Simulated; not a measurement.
Cell and atoms:

```
Ti Al
1.0
     5.68780    0.00000    0.00000
    -2.84390    4.92578    0.00000
     0.00000    0.00000    4.60772
Ti Al
6 2
Direct
  0.83031 0.16969 0.25000
  0.66062 0.83031 0.75000
  0.83031 0.66062 0.25000
  0.16969 0.83031 0.75000
  0.33938 0.16969 0.25000
  0.16969 0.33938 0.75000
  0.33333 0.66667 0.25000
  0.66667 0.33333 0.75000
```

Q: Give a crystallographic description of this input.

A: The solid is Ti₃Al. Space group: P6_3/mmc (No. 194). Lattice: primitive hexagonal. Atoms per cell: 8 (6 Ti, 2 Al). Ti is linked to eight Ti and four Al in an anticuboctahedral arrangement (2.79 to 2.90 Å to Ti, 2.81 to 2.84 Å to Al). Al bonds to twelve Ti in an anticuboctahedral arrangement at 2.81 to 2.84 Å. The bonds build a three-dimensional framework.

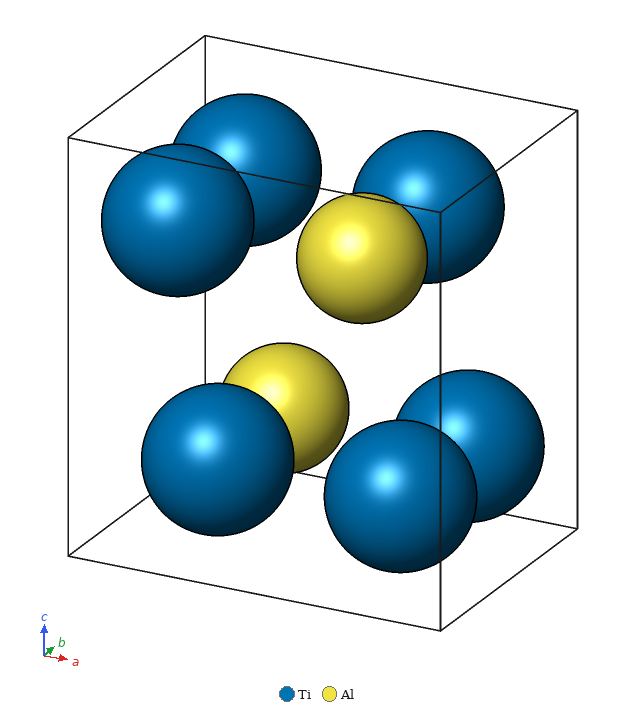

Shown here is a spheres-only view of the crystal, taken slightly off an axis. The edges of the conventional unit cell are marked. Colours: titanium blue, aluminium yellow.

Origin of the cell: a structure as deposited in the Crystallography Open Database. Earlier steps of the study, as a rule a relaxation of our own, may have changed the cell and positions, so they can lie some per cent off the listed ones. An electronic-structure calculation with the program was run on it.

The PBEsol single point behind this (8 atoms in its input) took 4.1 s of wall time on 2 threads of Intel Xeon 6975P-C (Granite Rapids), with a peak memory of 0.52 GiB. The command was `dft run input.yaml --threads 2 --pin off --max-ram 5120MiB --backend cpu --events-out ev --progress --plain --runs-dir out`. The host was shared, and the program was a development build.
